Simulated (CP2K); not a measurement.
Run report: Ni3Si, geometry relaxation (part 1 of 4)

- system: Ni3Si (Pm-3m, 4 atoms in the cell)
- method: DFT, PBE, Gaussian and plane waves, basis SZV-MOLOPT-SR-GTH, GTH potentials (CP2K 2026.2)

The structure derives from an entry of the Crystallography Open Database. The geometry comes from this level: r2SCAN.

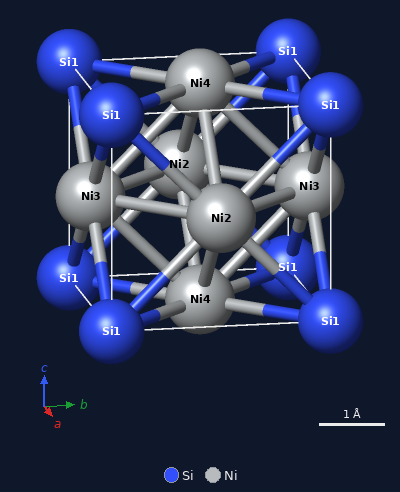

**Figure 1.** The input geometry (ball-and-stick view of the cell of the calculation, seen slightly off an axis; atoms are numbered from 1 in the order of the input).

Input
```
&GLOBAL
 PROJECT run
 RUN_TYPE CELL_OPT
 PRINT_LEVEL LOW
&END GLOBAL
&MOTION
 &CELL_OPT
  OPTIMIZER BFGS
  KEEP_SPACE_GROUP T
  KEEP_SYMMETRY F
  EXTERNAL_PRESSURE [bar] 0.0
  PRESSURE_TOLERANCE [bar] 300
  MAX_FORCE 3e-4
  MAX_ITER 30
 &END CELL_OPT
 &PRINT
  &CELL
  &END CELL
  &FORCES
  &END FORCES
  &STRESS
  &END STRESS
 &END PRINT
&END MOTION
&FORCE_EVAL
 METHOD QS
 STRESS_TENSOR ANALYTICAL
 &DFT
  BASIS_SET_FILE_NAME BASIS_MOLOPT
  POTENTIAL_FILE_NAME GTH_POTENTIALS
  &QS
   EXTRAPOLATION USE_GUESS
  &END QS
  &MGRID
   CUTOFF 280
   REL_CUTOFF 50
  &END MGRID
  &XC
   &XC_FUNCTIONAL PBE
   &END XC_FUNCTIONAL
  &END XC
  &KPOINTS
   SCHEME MONKHORST-PACK 5 5 5
   SYMMETRY F
   FULL_GRID F
  &END KPOINTS
  &SCF
   ADDED_MOS 10
   EPS_SCF 1e-6
   MAX_SCF 80
   &DIAGONALIZATION
   &END DIAGONALIZATION
   &MIXING
    METHOD BROYDEN_MIXING
    ALPHA 0.3
   &END MIXING
   &SMEAR
    METHOD FERMI_DIRAC
    ELECTRONIC_TEMPERATURE [K] 232
   &END SMEAR
   &PRINT
    &ITERATION_INFO
    &END ITERATION_INFO
   &END PRINT
  &END SCF
 &END DFT
 &SUBSYS
  &CELL
   A 3.46478290 0.00000000 0.00000000
   B 0.00000000 3.46478290 0.00000000
   C 0.00000000 -0.00000000 3.46478290
  &END CELL
  &COORD
   SCALED
   Si -0.00000000 0.00000000 0.00000000
   Ni 0.00000000 0.50000000 0.50000000
   Ni 0.50000000 -0.00000000 0.50000000
   Ni 0.50000000 0.50000000 0.00000000
  &END COORD
  &KIND Si
   BASIS_SET SZV-MOLOPT-SR-GTH
   POTENTIAL GTH-PBE
  &END KIND
  &KIND Ni
   BASIS_SET SZV-MOLOPT-SR-GTH
   POTENTIAL GTH-PBE
  &END KIND
 &END SUBSYS
 &PRINT
  &STRESS_TENSOR
  &END STRESS_TENSOR
  &FORCES
  &END FORCES
 &END PRINT
&END FORCE_EVAL
```

Machine: 2 threads of Intel Xeon @ 2.50GHz (Skylake/Cascade Lake), 64 GiB of memory available, shared host.

Launched with:
```bash
cp2k.psmp -i run.inp
```

What the program printed
```
CP2K| version string:                                       CP2K version 2026.2
 CP2K|            td4 dftd4_v4_2 s_dftd3 mctc-lib tblite sirius libvori libbqb l
 CP2K|            libvdwxc hdf5 trexio greenx
 CP2K| Input file name                                                   run.inp

 GLOBAL| Force Environment number                                              1
 GLOBAL| Cholesky decomposition library                                ScaLAPACK
 GLOBAL| Direct generalized diagonalization requested                          F
 GLOBAL| Matrix multiplication library                                 ScaLAPACK

 GENERATE|  Preliminary Number of Bonds generated:                             0
 GENERATE|  Achieved consistency in connectivity generation.

 *******************************************************************************
 *******************************************************************************
 **                                                                           **
 **     #####                         ##              ##                      **
 **    ##   ##            ##          ##              ##                      **
 **   ##     ##                       ##            ######                    **
 **   ##     ##  ##   ##  ##   #####  ##  ##   ####   ##    #####    #####    **
 **   ##     ##  ##   ##  ##  ##      ## ##   ##      ##   ##   ##  ##   ##   **
 **   ##  ## ##  ##   ##  ##  ##      ####     ###    ##   ######   ######    **
 **    ##  ###   ##   ##  ##  ##      ## ##      ##   ##   ##       ##        **
 **     #######   #####   ##   #####  ##  ##  ####    ##    #####   ##        **
 **           ##                                                    ##        **
 **                                                                           **
 **                                                ... make the atoms dance   **
 **                                                                           **
 **                      J. Chem. Phys. 152, 194103 (2020)                    **
 **                                                                           **
 *******************************************************************************

 *** available. The full set of unoccupied MOs will be used. Use           ***
 *** 'ADDED_MOS -1' to always use all available MOs and to get rid of this ***
 *** warning.                                                              ***

 TOTAL NUMBERS AND MAXIMUM NUMBERS

  Total number of            - Atomic kinds:                                   2
                             - Atoms:                                          4
                             - Shell sets:                                     4
                             - Shells:                                        14
                             - Primitive Cartesian functions:                 22
                             - Cartesian basis functions:                     37
                             - Spherical basis functions:                     34

  Maximum angular momentum of- Orbital basis functions:                        2
                             - Local part of the GTH pseudopotential:          2
                             - Non-local part of the GTH pseudopotential:      3

 SCF PARAMETERS         Density guess:                                    ATOMIC
                        --------------------------------------------------------
                        max_scf:                                              80
                        max_scf_history:                                       0
                        max_diis:                                              4
                        --------------------------------------------------------
                        eps_scf:                                        1.00E-06
                        eps_scf_history:                                0.00E+00
                        eps_diis:                                       1.00E-01
                        eps_eigval:                                     1.00E-05
                        --------------------------------------------------------
                        level_shift [a.u.]:                             0.000000
                        added MOs                                         5    0
                        --------------------------------------------------------
                        Mixing method:                            BROYDEN_MIXING
                                                charge density mixing in g-space
                        --------------------------------------------------------
                        Smear method:                                FERMI_DIRAC
                        Electronic temperature [K]:                        232.0
                        Electronic temperature [a.u.]:                  7.35E-04
                        Accuracy threshold:                             1.00E-10
                        --------------------------------------------------------
                        No outer SCF

 CELL_OPT| Pressure tolerance [bar]:                                       300.0
 CELL_OPT| Keep volume of cell:                                               NO
 CELL_OPT| Keep angles between the cell vectors:                              NO
 CELL_OPT| Keep cell symmetry:                                                NO
 CELL_OPT| Constraint:                                                      NONE

 BFGS| Use rational function optimization for step estimation:                NO
 BFGS| Use model Hessian for initial guess:                                   NO
 BFGS| Restart Hessian:                                                       NO
 BFGS| Trust radius:                                                       0.472

 -------------------------------------------------------------------------------
 ----                   SPACE GROUP SYMMETRY INFORMATION                    ----
 -------------------------------------------------------------------------------
 SPGR| SPACE GROUP NUMBER:                                                   221
 SPGR| INTERNATIONAL SYMBOL:                                               Pm-3m
 SPGR| POINT GROUP SYMBOL:                                                  m-3m
 SPGR| SCHOENFLIES SYMBOL:                                                  Oh^1
 SPGR| NUMBER OF SYMMETRY OPERATIONS:                                         48
 SPGR| NUMBER OF UNIQUE ROTATIONS:                                            48
 SPGR| NUMBER OF REDUCED SYMMETRY OPERATIONS:                                 48
 SPGR| NUMBER OF PARTICLES AND SYMMETRIZED PARTICLES:                  4       4
 SPGR| NUMBER OF ATOMS AND SYMMETRIZED ATOMS:                          4       4
 SPGR| NUMBER OF SHELLS AND SYMMETRIZED SHELLS:                        0       0

 *******************************************************************************
 ***                     STARTING   CELL   OPTIMIZATION                      ***
 ***                                   BFGS                                  ***
 *******************************************************************************

 CELL| Volume [angstrom^3]:                                            41.593750
 CELL| Vector a [angstrom]:       3.465     0.000     0.000   |a| =     3.464783
 CELL| Vector b [angstrom]:       0.000     3.465     0.000   |b| =     3.464783
 CELL| Vector c [angstrom]:       0.000     0.000     3.465   |c| =     3.464783
 CELL| Angle (b,c), alpha [degree]:                                    90.000000
 CELL| Angle (a,c), beta  [degree]:                                    90.000000
 CELL| Angle (a,b), gamma [degree]:                                    90.000000
 CELL| Numerically orthorhombic:                                             YES
 CELL| Periodicity                                                           XYZ

 Extrapolation method: initial_guess

 Number of electrons:                                                         58
 Number of occupied orbitals:                                                 29
 Number of molecular orbitals:                                                34

 Number of orbital functions:                                                 34
 Number of independent orbital functions:                                     34

 SCF WAVEFUNCTION OPTIMIZATION

  ------------------------------------------------------------------------------
     1 NoMix/Diag. 0.30E+00    0.4     1.51263025      -513.1838315764 -5.13E+02
     2 Broy./Diag. 0.30E+00    0.7     0.62331660      -495.4211506700  1.78E+01
     3 Broy./Diag. 0.30E+00    0.7     0.17583428      -507.6930289797 -1.23E+01
     4 Broy./Diag. 0.30E+00    0.6     0.09805158      -511.3509496579 -3.66E+00
     5 Broy./Diag. 0.30E+00    0.6     0.01572574      -511.3438177795  7.13E-03
     6 Broy./Diag. 0.30E+00    0.7     0.00053907      -511.5045544230 -1.61E-01
     7 Broy./Diag. 0.30E+00    0.7     0.00041101      -511.4999553288  4.60E-03
     8 Broy./Diag. 0.30E+00    0.6     0.00030040      -511.4979621596  1.99E-03
     9 Broy./Diag. 0.30E+00    0.7     0.00001158      -511.4977192245  2.43E-04
    10 Broy./Diag. 0.30E+00    0.7     0.00001196      -511.4976907974  2.84E-05
    11 Broy./Diag. 0.30E+00    0.7     0.00000047      -511.4977178771 -2.71E-05

  *** SCF run converged in    11 steps ***

  Electronic density on regular grids:        -58.0000183448       -0.0000183448
  Core density on regular grids:               57.9999999982       -0.0000000018
  Total charge density on r-space grids:       -0.0000183466
  Total charge density g-space grids:          -0.0000183466

  Overlap energy of the core charge distribution:               0.00000000000003
  Self energy of the core charge distribution:               -793.67552844016836
  Core Hamiltonian energy:                                    228.02166146676049
  Hartree energy:                                             107.36332285929012
  Exchange-correlation energy:                                -53.20710326699268
  Electronic entropic energy:                                  -0.00007049596395
  Fermi energy:                                                 0.63629703314105

  Total energy:                                              -511.49771787710102
  Total energy (extrapolated to T->0):                       -511.49768262911903

 ENERGY| Total FORCE_EVAL ( QS ) energy [hartree]           -511.497715625559010

 FORCES| Atomic forces [hartree/bohr]
 FORCES|   Atom     x               y               z               |f|
 FORCES|      1 -4.01117010E-11 -3.99039562E-11 -4.00704253E-11   6.93319065E-11
 FORCES|      2  5.46166013E-08  5.45619540E-08  5.45665135E-08   9.45382693E-08
 FORCES|      3  5.45665308E-08  5.46161087E-08  5.45619865E-08   9.45380134E-08
 FORCES|      4  5.45617558E-08  5.45666081E-08  5.46163576E-08   9.45380686E-08
 FORCES| Sum     1.63704776E-07  1.63704767E-07  1.63704787E-07
 FORCES| Total atomic force                                       2.83544991E-07

 STRESS| Analytical stress tensor [bar]
 STRESS|                        x                   y                   z
 STRESS|      x        5.48963688489E+05   4.21450550457E-02   4.21450542119E-02
 STRESS|      y        4.21450550457E-02   5.48965097588E+05   4.21450550791E-02
 STRESS|      z        4.21450542119E-02   4.21450550791E-02   5.48963688577E+05
 STRESS| 1/3 Trace                                             5.48964158218E+05
 STRESS| Determinant                                           1.65436742869E+17

 STRESS| Eigenvectors and eigenvalues of the analytical stress tensor [bar]
 STRESS|                        1                   2                   3
 STRESS| Eigenvalues   5.48963646388E+05   5.48963728084E+05   5.48965100182E+05
 STRESS|      x           0.707486073083      0.706058263111      0.030743869089
 STRESS|      y          -0.000021953287     -0.043479787399      0.999054306635
 STRESS|      z          -0.706727285388      0.706817683127      0.030745843745

 SPGR STRESS| Symmetrized stress tensor [GPa]
 SPGR STRESS|                        x                   y                   z
 SPGR STRESS|      x        5.48964158218E+01   0.00000000000E+00   0.00000000000E+00
 SPGR STRESS|      y        0.00000000000E+00   5.48964158218E+01   0.00000000000E+00
 SPGR STRESS|      z        0.00000000000E+00   0.00000000000E+00   5.48964158218E+01
 SPGR STRESS| 1/3 Trace                                             5.48964158218E+01
 SPGR STRESS| Determinant                                           1.65436742869E+05

 SPGR STRESS| Eigenvectors and eigenvalues of the symmetrized stress tensor [GPa]
 SPGR STRESS|                        1                   2                   3
 SPGR STRESS| Eigenvalues   5.48964158218E+01   5.48964158218E+01   5.48964158218E+01
 SPGR STRESS|      x           1.000000000000      0.000000000000      0.000000000000
 SPGR STRESS|      y           0.000000000000      0.000000000000      1.000000000000
 SPGR STRESS|      z           0.000000000000      1.000000000000      0.000000000000

 OPT| **************************************************************************
 OPT| Step number                                                              0
 OPT| Optimization method                                                   BFGS
 OPT| Total energy [hartree]                                     -511.4977156256
 OPT| Internal pressure [bar]                                  548964.1582182321
 OPT| Used time [s]                                                        8.637
 OPT| **************************************************************************
 OPT| Estimated peak process memory [MiB]                                    249

 --------------------------
 OPTIMIZATION STEP:      1
 --------------------------
```

Run time: the PBE relaxation behind this (4 atoms in its input) needed 71 s of wall time on 2 threads of Intel Xeon Platinum 8259CL (Skylake/Cascade Lake). The machine was shared, so the time is rough.
